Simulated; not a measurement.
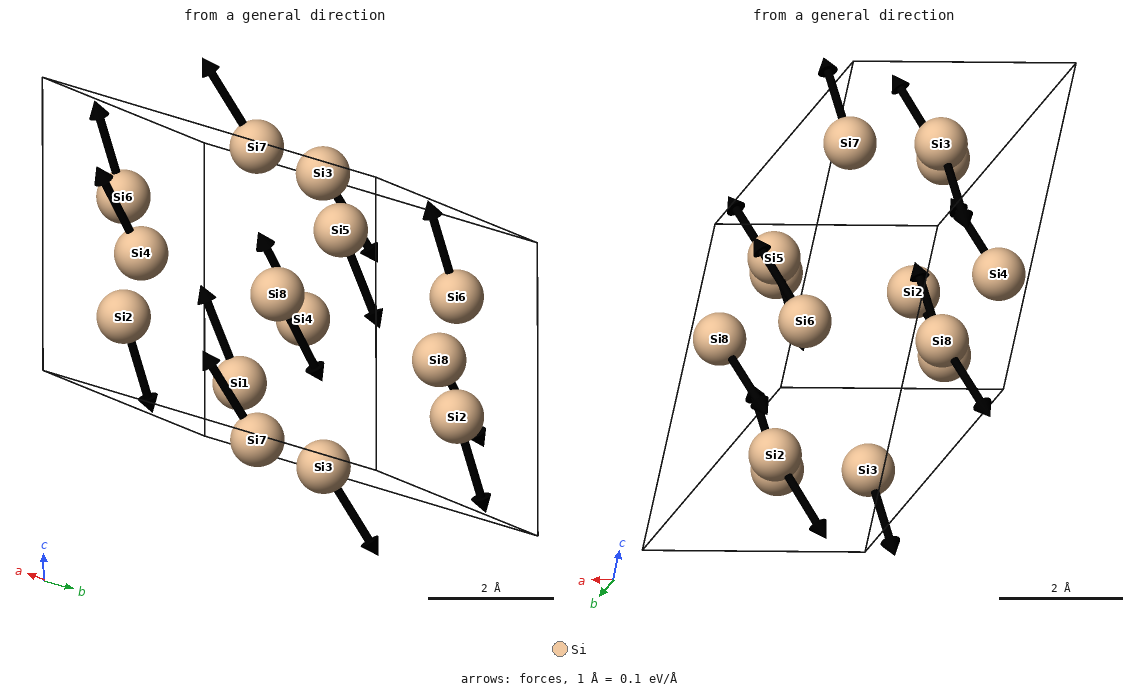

Figure: spheres-only view from two general directions. The outline marks the simulation cell. The arrows are the computed forces on the atoms.

System: Si. The numbers come from DFT LDA, scalar-relativistic, plane waves, PAW, using a kinetic-energy cutoff of 420 eV, an 8×8×8 k-point grid, Gaussian smearing of 0.15 eV, no spin polarisation.

**Is the structure at rest?**

No. The atoms still feel forces of up to about 0.13 eV/Å, above a usual threshold of 0.01 to 0.03 eV/Å.

Origin of the cell: a structure as deposited in the Crystallography Open Database. The cell was then strained or its atoms displaced on purpose. It went into a calculation with the program.

Timing: the LDA single point behind this (8 atoms in its input) took 24 s of wall time on 2 threads of AMD EPYC (Zen 3), with a peak memory of 0.54 GiB. The host was shared, so the time is rough. The program was a development build.
